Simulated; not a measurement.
# KI (Fm-3m): convergence with basis error

Aim: find how far basis error must go before the results for KI settle, at PBEsol. This setting moves, with any that are tied to it; all else stays.

Everything below comes from runs of the program. Logs are shortened: lines on timing, memory, paths and dates and some standing lists are left out, and cuts for length are marked.

## 1. Starting point

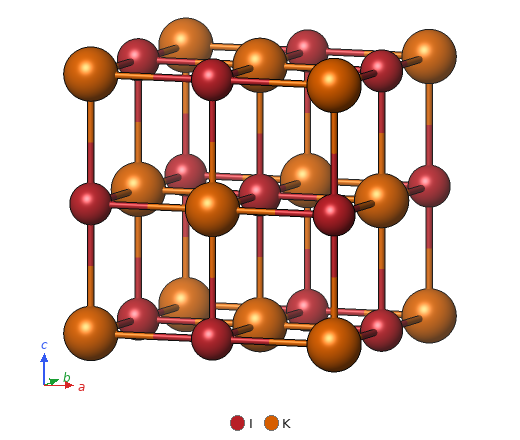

The structure, seen slightly off an axis (iodine red, potassium orange).

## 2. With basis error 0.03 eV/atom

The input, input.yaml:

```yaml
crystal:
  lattice:
    - [0.0, 3.532775, 3.532775]
    - [3.532775, 0.0, 3.532775]
    - [3.532775, 3.532775, 0.0]
  atoms:
    - { symbol: I, position: [0.5, 0.5, 0.5] }
    - { symbol: K, position: [0.0, 0.0, 0.0] }
kpoints:
  mp_grid: { grid: [7, 7, 7] }
scf:
  occupations: { method: fermi_dirac, width: 0.05 }
hamiltonian:
  xc: pbesol
  pseudopotentials: { kind: all_electron, lapw: { basis_error: 0.03 } }
output:
  forces: true
  stress: true
  eigenvalues: true
```

Potentials or basis: all-electron LAPW, scalar-relativistic.

Launch:

```console
$ dft run input.yaml --threads 1 --pin off --max-ram 3072MiB --backend cpu --events-out ev --progress --plain --runs-dir out
```

Log:

```text
Warning: RAYON_NUM_THREADS=1 ignored (pool sized by the plan → 1); use --threads N
LAPW: plane waves up to 4.261 Å⁻¹, error target 3.0e-2 eV per atom; small_component_spin mean_spin; K in spheres of 1.741 Å, 9 of its electrons in bands, Dirac shells []; I in spheres of 1.791 Å, 23 of its electrons in bands, Dirac shells [] (how accurate: hamiltonian.pseudopotentials.lapw.basis_error, Limitations)
Engine: dft, x86_64-unknown-linux-gnu
Pseudopotentials: kind: all_electron
Pseudopotential: I, LAPW, valence charge 23, lapw/all_electron/scalar/gaussian/I, Koelling and Harmon's equation, gaussian nucleus
Pseudopotential: K, LAPW, valence charge 9, lapw/all_electron/scalar/gaussian/K, Koelling and Harmon's equation, gaussian nucleus
Functional definition: PBEsol
  exchange = pbesol_x
  correlation = pbesol_c
Crystal: 2 atoms, lattice volume = 88.182 Å³
Basis set: ecut = 69.18227797851877 eV, 113 PW (Γ), exchange–correlation at level 2
Bands: 20, of which v1, the nominal top of the filled ones, is band 16 counted from 1 (15 counted from 0)
Symmetry: 48 space group operations
Space group: Fm-3m (ITA 225), of the structure as read, at distance tolerance 4.5e-5 Å
k-points: 20 of 343
Non-local potential: I, projectors of the file, none
Non-local potential: K, projectors of the file, none
Initial density: superposition of atomic densities (chi_scale 0.1, normalization cell, long waves kept (reshape's long-wave potential 0.00 eV rms))
Initial wavefunctions: plane waves of lowest kinetic energy (no species holds an atomic orbital)
Functional: x = pbesol(κ = 0.804, μ = 0.12345679012345678), c = pbesol(β = 0.046)
iter 1 solved again at ethr=6.71e-4 eV; its pass at ethr=1.00e-1 eV (dr2=2.15e-1 eV) is discarded
SCF iter   1: F=—  HF=-209927.146092 eV  |F-HF|=—  |Δ(HF+E_count)|=         —  Δρ=8.97e-3  dr2=2.14e-1  ethr=6.71e-4  ⟨swp⟩=2.4  Hψ=2555  notcnv=0
preconditioner: auto → none  [insulator: Δε(μ)=4.053 eV  Ē_g=13.578 eV  σ=0.050 eV  W_gap=1.00  n_scr=14 (ndim 8)  ℏωp=14.8 eV  f_vac=0.061  D(μ)=0.00/eV (n_scr^D=0)  ε∞_Penn≈2.2]
iter 2 solved again at ethr=4.91e-5 eV; its pass at ethr=6.70e-4 eV (dr2=1.57e-2 eV) is discarded
SCF iter   2: F=—  HF=-209927.074877 eV  |F-HF|=—  |Δ(HF+E_count)|=   7.12e-2  Δρ=2.58e-3  dr2=1.57e-2  ethr=4.91e-5  ⟨swp⟩=2.0  Hψ=2119  notcnv=0
SCF iter   3: F=—  HF=-209927.080936 eV  |F-HF|=—  |Δ(HF+E_count)|=   6.06e-3  Δρ=1.18e-3  dr2=3.37e-3  ethr=4.91e-5  ⟨swp⟩=2.0  Hψ=1296  notcnv=0
SCF iter   4: F=—  HF=-209927.083164 eV  |F-HF|=—  |Δ(HF+E_count)|=   2.23e-3  Δρ=2.01e-4  dr2=7.73e-5  ethr=1.05e-5  ⟨swp⟩=2.8  Hψ=1284  notcnv=0
SCF iter   5: F=—  HF=-209927.083359 eV  |F-HF|=—  |Δ(HF+E_count)|=   1.95e-4  Δρ=3.29e-5  dr2=2.04e-6  ethr=2.41e-7  ⟨swp⟩=3.0  Hψ=1273  notcnv=0
SCF iter   6: F=—  HF=-209927.083365 eV  |F-HF|=—  |Δ(HF+E_count)|=   5.73e-6  Δρ=3.38e-6  dr2=1.92e-8  ethr=6.37e-9  ⟨swp⟩=3.0  Hψ=1282  notcnv=0
SCF iter   7: F=-209927.083365 eV  HF=-209927.083365 eV  |F-HF|=2.82e-9  |Δ(HF+E_count)|=   1.02e-7  Δρ=8.25e-7  dr2=1.04e-9  ethr=5.99e-11  ⟨swp⟩=3.0  Hψ=1334  notcnv=0
SCF 1 converged in 7 iterations: F = -209927.083365 eV  dr2 = 1.04e-9
SCF converged after 7 iterations
Free energy (F): -209927.083365 eV
Harris-Foulkes:  -209927.083365 eV  (|F-HF|=2.82e-9)
Internal energy: -209927.083365 eV  (E = F + TS)
E sigma→0 (E₀):  -209927.083365 eV
Fermi energy:    5.025646 eV
--- Per-component energies (eV) ---
  E_band       = -1200.285669
  E_kinetic    = 221317.788208
  E_xc         = -5747.290741
  E_electrostatic = -425497.580832  (all electrons and nuclei)
  E_smearing   = -0.000000  (= −TS)
  E_closure    = 0.000000  (closes the sum)
  E_atoms      = -209921.316799  (free atoms, spherical and without spin; not in F)
  Σ components = -209927.083365   (vs F -209927.083365, Δ=0.00e0)
  Basis errors (estimates in eV, not in F): energy 1.1e-2 per atom: plane waves 1.1e-2 (5.7e-3 summed), levels above the bands 2.7e-47, relativity 1.9e-7, radial functions 2.6e-4, core shells 2.1e-5; eigenvalues (radial functions only) 5.7e-4; not estimated: angular momenta, meshes, grids; target (lapw.basis_error) 3.0e-2; muffin-tin radii K 1.741 Å, I 1.791 Å
--- Forces (eV/Å), atoms counted from 1 ---
  atom   1  I      0.00000000     0.00000000     0.00000000
  atom   2  K      0.00000000    -0.00000000     0.00000000
  max |Σ_I F_I| component: 4.52e-31 eV/Å
--- Stress (GPa, compression-positive) ---
       -0.243283      -0.000000       0.000000
       -0.000000      -0.243283      -0.000000
        0.000000      -0.000000      -0.243283
  P = ⅓ Tr σ = -0.2433 GPa (-2.433 kbar)
--- Band table (eV; the first three rows and the last of 20) ---
  k-point 0: bands = ["-116.7317", "-116.7317", "-116.7317", "-39.6501", "-39.6501", "-39.6469", "-39.6469", "-39.6469", "-25.2652", "-8.8175", "-8.8175", "-8.8175", "-7.4894", "3.0561", "3.0561", "3.0561", "6.8744", "9.5009", "9.5009", "9.5009"]
  k-point 1: bands = ["-116.7317", "-116.7317", "-116.7317", "-39.6501", "-39.6501", "-39.6471", "-39.6470", "-39.6470", "-25.2648", "-8.8530", "-8.8181", "-8.8181", "-7.4306", "2.7222", "2.9861", "2.9861", "7.3643", "9.4042", "9.7192", "9.7192"]
  k-point 2: bands = ["-116.7317", "-116.7317", "-116.7317", "-39.6501", "-39.6501", "-39.6470", "-39.6470", "-39.6470", "-25.2639", "-8.9225", "-8.8189", "-8.8189", "-7.3055", "2.1392", "2.8391", "2.8391", "8.1353", "9.7002", "10.2725", "10.2725"]
  k-point 19: bands = ["-116.7317", "-116.7317", "-116.7317", "-39.6501", "-39.6501", "-39.6470", "-39.6470", "-39.6470", "-25.2624", "-8.8883", "-8.8527", "-8.8377", "-7.2757", "2.2468", "2.2680", "2.5666", "9.0548", "9.7457", "9.8375", "11.1748"]
```

It took 1.7 s on 1 thread of Intel Xeon Platinum 8375C at 2.90GHz (Ice Lake), shared host; peak memory 0.23 GiB.

What came out:

```
Free energy            : -209927.0834 eV
Pressure               : -0.2 GPa
Band gap on the k mesh : 3.82 eV, direct
```

## 3. With basis error 0.01 eV/atom

input.yaml: that of step 2 with these lines changed.

```diff
@@ -14,3 +14,3 @@
   xc: pbesol
-  pseudopotentials: { kind: all_electron, lapw: { basis_error: 0.03 } }
+  pseudopotentials: { kind: all_electron, lapw: { basis_error: 0.01 } }
 output:
```

Potentials or basis: all-electron LAPW, scalar-relativistic.

Launch:

```console
$ dft run input.yaml --threads 1 --pin off --max-ram 3072MiB --backend cpu --events-out ev --progress --plain --runs-dir out
```

It took 2.3 s on 1 thread of Intel Xeon Platinum 8375C at 2.90GHz (Ice Lake), shared host; peak memory 0.26 GiB.

Results:

```
Free energy            : -209927.0940 eV
Pressure               : -0.3 GPa
Band gap on the k mesh : 3.82 eV, direct
```

## 4. With basis error 0.003 eV/atom

input.yaml: that of step 3 with these lines changed.

```diff
@@ -14,3 +14,3 @@
   xc: pbesol
-  pseudopotentials: { kind: all_electron, lapw: { basis_error: 0.01 } }
+  pseudopotentials: { kind: all_electron, lapw: { basis_error: 0.003 } }
 output:
```

Launch:

```console
$ dft run input.yaml --threads 1 --pin off --max-ram 3072MiB --backend cpu --events-out ev --progress --plain --runs-dir out
```

Wall time 2.6 s (1 thread of Intel Xeon Platinum 8375C at 2.90GHz (Ice Lake), shared host); peak memory 0.27 GiB.

What came out:

* Free energy: -209927.0978 eV
* Pressure: -0.3 GPa
* Band gap on the k mesh: 3.82 eV, direct

## 5. With basis error 0.001 eV/atom

input.yaml: that of step 4 with these lines changed.

```diff
@@ -14,3 +14,3 @@
   xc: pbesol
-  pseudopotentials: { kind: all_electron, lapw: { basis_error: 0.003 } }
+  pseudopotentials: { kind: all_electron, lapw: { basis_error: 0.001 } }
 output:
```

Launch:

```console
$ dft run input.yaml --threads 1 --pin off --max-ram 3072MiB --backend cpu --events-out ev --progress --plain --runs-dir out
```

Run time: 4.2 s. Hardware: 1 thread of Intel Xeon Platinum 8375C at 2.90GHz (Ice Lake), shared host; peak memory 0.27 GiB.

What came out:

| Property | Result |
| --- | --- |
| Free energy | -209927.0989 eV |
| Pressure | -0.3 GPa |
| Band gap on the k mesh | 3.82 eV, direct |

## 6. With basis error 0.0003 eV/atom

input.yaml: that of step 5 with these lines changed.

```diff
@@ -14,3 +14,3 @@
   xc: pbesol
-  pseudopotentials: { kind: all_electron, lapw: { basis_error: 0.001 } }
+  pseudopotentials: { kind: all_electron, lapw: { basis_error: 0.0003 } }
 output:
```

Potentials or basis: all-electron LAPW, scalar-relativistic.

Launch:

```console
$ dft run input.yaml --threads 1 --pin off --max-ram 3072MiB --backend cpu --events-out ev --progress --plain --runs-dir out
```

It took 4.5 s on 1 thread of Intel Xeon Platinum 8375C at 2.90GHz (Ice Lake), shared host; peak memory 0.31 GiB.

It converged, with:

```
Free energy            : -209927.0993 eV
Pressure               : -0.3 GPa
Band gap on the k mesh : 3.82 eV, direct
```

## 7. With basis error 0.0001 eV/atom

input.yaml: that of step 6 with these lines changed.

```diff
@@ -14,3 +14,3 @@
   xc: pbesol
-  pseudopotentials: { kind: all_electron, lapw: { basis_error: 0.0003 } }
+  pseudopotentials: { kind: all_electron, lapw: { basis_error: 0.0001 } }
 output:
```

Launch:

```console
$ dft run input.yaml --threads 1 --pin off --max-ram 3072MiB --backend cpu --events-out ev --progress --plain --runs-dir out
```

Run time: 5.8 s. Hardware: 1 thread of Intel Xeon Platinum 8375C at 2.90GHz (Ice Lake), shared host; peak memory 0.34 GiB.

The run converged. Its results:

| Item | Value |
| --- | --- |
| Free energy | -209927.0994 eV |
| Pressure | -0.3 GPa |
| Band gap on the k mesh | 3.82 eV, direct |

## 8. Result

```
   basis error  energy less the tightest run, at zero smearing (meV/atom)  pressure (GPa)  SCF cycles  CPU time (s)  peak memory (GiB)
  0.03 eV/atom                                                       8.02           -0.24           7           1.7               0.23
  0.01 eV/atom                                                       2.71           -0.27           7           2.3               0.26
 0.003 eV/atom                                                       0.80           -0.28           7           2.6               0.27
 0.001 eV/atom                                                       0.26           -0.28           7           4.2               0.27
0.0003 eV/atom                                                       0.06           -0.29           7           4.5               0.31
0.0001 eV/atom                                                       0.00           -0.29           7           5.8               0.34
```

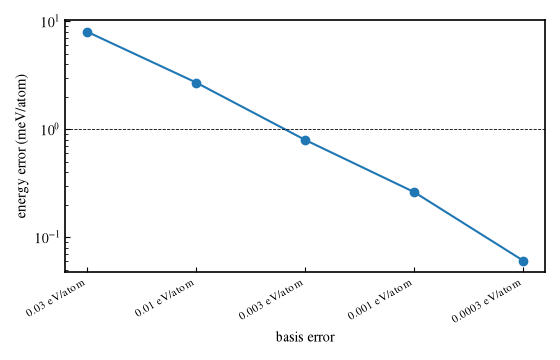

Size of the energy error against the tightest run, which is left out; errors under 0.01 meV/atom are drawn at 0.01, and the dashed line marks 1 meV/atom.

Against the tightest run, the energy stays within 1 meV/atom from 0.003 eV/atom on; the pressure stays within 0.1 GPa from 0.03 eV/atom on. The tightest run that finished is the yardstick and may itself not be fully converged.

Caveats: spin-orbit coupling is left out, which moves the levels of the heavy elements; an odd mesh through Γ misses points on the zone boundary, where band edges often lie.
